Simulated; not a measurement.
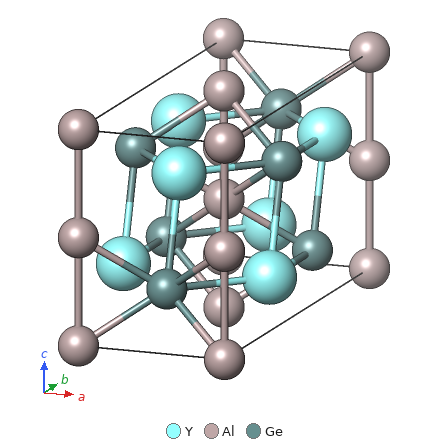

System: YAlGe, space group Cmcm (No. 63). The picture shows the conventional cell.

Structure:
```
CELL_PARAMETERS angstrom
2.02520 -5.22000 0.00000
2.02520 5.22000 0.00000
0.00000 0.00000 5.76460
ATOMIC_POSITIONS crystal
Y 0.69010 0.30990 0.75000
Y 0.30990 0.69010 0.25000
Al 0.00000 0.00000 0.50000
Al 0.00000 0.00000 0.00000
Ge 0.39420 0.60580 0.75000
Ge 0.60580 0.39420 0.25000
```

Method: volume and cell lengths of one structure relaxed by several density functionals; plane waves with PAW datasets, Γ-centred k mesh. All runs: no spin polarisation.

- occupations: Gaussian
- smearing width: 0.1 eV

The space group named is that of the starting cell.

Predict the volume by functional. The cases: PBEsol; PBE; PBE+D3(BJ).

PBE+D3(BJ) gives 19.776 Å³/atom, PBEsol 19.815 Å³/atom and PBE 20.512 Å³/atom.

| functional | volume (Å³/atom) |
| --- | --- |
| PBEsol | 19.815 |
| PBE | 20.512 |
| PBE+D3(BJ) | 19.776 |

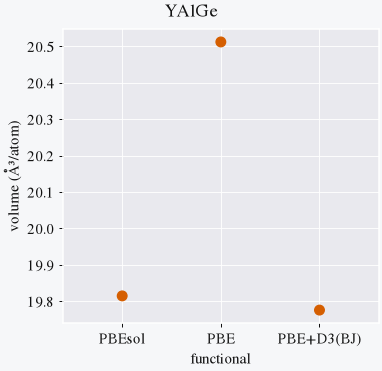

Wall-clock times with 6 atoms in the input, where recorded: PBE cell relaxation, 65 s; PBE+D3(BJ) cell relaxation, 74 s; PBEsol cell relaxation, 93 s. They ran on one thread (processor not recorded). This isn't a like-for-like benchmark. The program was a development build.
